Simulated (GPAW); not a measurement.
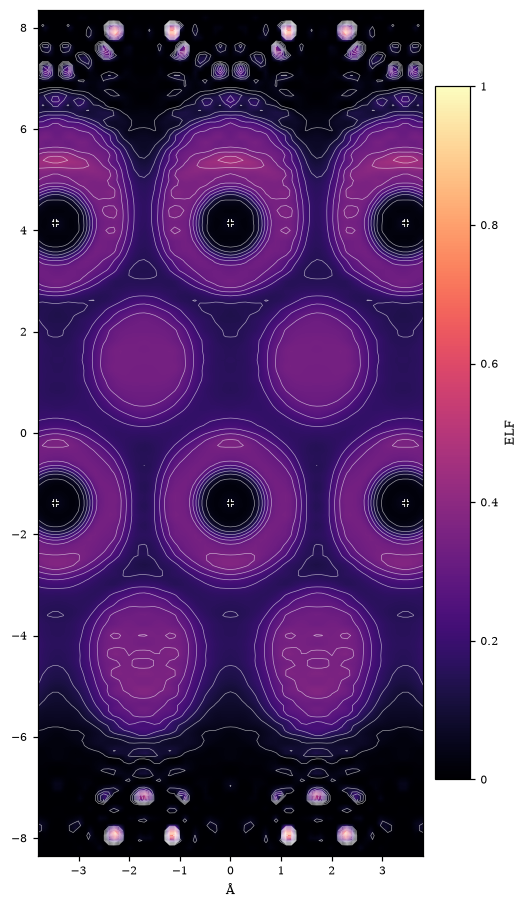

The electron localisation function on a plane through atoms (crosses mark nuclei in the plane).

Level of theory: GPAW 26.7.0, Kohn-Sham DFT of a periodic cell, PBE, GPAW PAW data sets (gpaw-data 1.2.1).

Candidates:
A. C, a = 2.52 Å, b = 2.52 Å, c = 4.12 Å, α = 90.00°, β = 90.00°, γ = 120.00°. Space group P6₃/mmc; computed pressure about 3 GPa in this cell.
B. Tl (slab), a = 3.46 Å, b = 3.46 Å, c = 23.29 Å, α = 90.00°, β = 90.00°, γ = 120.00°. 
C. NiO$_{2}$, a = 2.80 Å, b = 2.80 Å, c = 4.62 Å, α = 90.00°, β = 90.00°, γ = 120.00°. Space group P-3m1; a structure from a database of computed crystals, not necessarily the ambient phase; computed pressure about 7 GPa in this cell; spin-polarised.

Question: Which candidate gave the map?

Answer: Candidate B: Tl on the (100) plane of the calculation cell, a cut from vacuum to vacuum, which holds Tl. Tl–Tl (3.46 Å): the ELF is about 0.15 at the midpoint: no shared electron pair shows on this line.

Run times: 3 timed runs behind this (PBE single point; inputs of 3 to 4 atoms) took 44 s to 2.2 min of wall time each, on one thread of Arm Neoverse V1. The hosts were shared with other jobs.
